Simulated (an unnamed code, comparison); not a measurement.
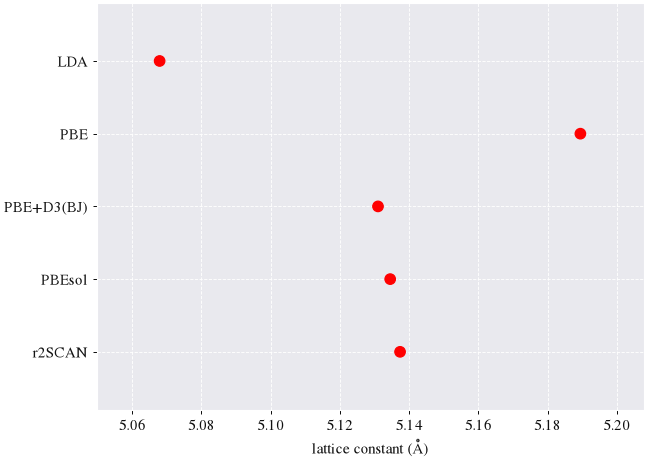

The plot gives the lattice constant a (R3c, standard setting, hexagonal axes) of LiNbO₃ (ferroelectric R3c), space group R3c (No. 161) by several levels of theory; the measured value is left out.

Computed with the unnamed code: density functional and related methods for the ideal system with static nuclei, beside a published experiment.

The measurement: XRD, Rietveld refinement; near-stoichiometric crystal grown by HTTSSG with K2O flux.

Settings: LDA: 420 eV, k mesh 6×6×6, own relaxed cell; PBE: 420 eV, k mesh 6×6×6, own relaxed cell; PBE+D3(BJ): 420 eV, k mesh 6×6×6, own relaxed cell; PBEsol: 420 eV, k mesh 6×6×6, own relaxed cell; r2SCAN: 500 eV, k mesh 6×6×6, own relaxed cell.

Where does the measured value lie?

Answer. The measured value is 5.1428 Å. Nearest: r2SCAN. From nearest to farthest: r2SCAN 5.137 (−0.1 %); PBEsol 5.135 (−0.2 %); PBE+D3(BJ) 5.131 (−0.2 %); PBE 5.190 (+0.9 %); LDA 5.068 (−1.5 %) (values in Å). The measurement lies within the span of the levels: LDA falls short and PBE overshoots, the usual pattern of over- and underbinding.

Note: about the measurement: near-stoichiometric control crystal grown from K2O-containing melt; no uncertainty given; about the measurement and the calculation: same hexagonal axis of the same R3c phase; measured on a near-stoichiometric crystal, computed with static nuclei; runs made as convergence tests (coarser mesh, lower cutoff, thinner slab) are left out here.

Notes kept with the whole set of runs made for this paper; some concern runs or levels that aren't shown here:
- Warning in the output of PBE, cutoff lowered to 240 eV probe on 6×6×6, PBE, cutoff lowered to 240 eV prerelax on 6×6×6, PBE, cutoff lowered to 240 eV relax on 6×6×6, PBE, cutoff lowered to 240 eV tight on 6×6×6: Warning: basis.ecutwfc = 240 eV is below the records' recommended 420 eV, and the density's cutoff is lower with it unless basis.ecutrho_ratio is high enough to keep the records' density cutoff: compare with a run at a higher cutoff
- The levels marked 'coarse k mesh' or 'cutoff lowered' are unconverged on purpose, to show what the saving costs.
- The runs used are flagged as follows: the cutoff lies below the one recommended for the datasets (PBE, cutoff lowered to 240 eV probe on 6×6×6, PBE, cutoff lowered to 240 eV prerelax on 6×6×6, PBE, cutoff lowered to 240 eV relax on 6×6×6, PBE, cutoff lowered to 240 eV tight on 6×6×6).
- Finished on this crystal but giving none of the quantities compared: PBEsol+SOC, G0W0 on PBE, dielectric-dependent PBE0.

Wall time of the runs with 10 atoms in the input, where recorded: PBE single point (3 runs), 3.2 to 31 s each on 1 to 4 threads; PBEsol single point, 8.7 s on 2 threads; LDA cell relaxation, 42 s on 4 threads; PBE+D3(BJ) cell relaxation, 44 s on 4 threads; r2SCAN cell relaxation, 55 s on 4 threads; PBEsol cell relaxation, 1.7 min on 2 threads; PBE cell relaxation (6 runs), 26 s to 3.6 min each on 1 to 4 threads. They ran on various AMD EPYC, Arm Neoverse and Intel Xeon processors. Launch command of the longest: `dft run input.yaml --threads 1 --pin off --max-ram 2560MiB --backend cpu --events-out ev --progress --plain --runs-dir out`. This isn't a like-for-like benchmark. The hosts were shared, and the unnamed code was a development build.
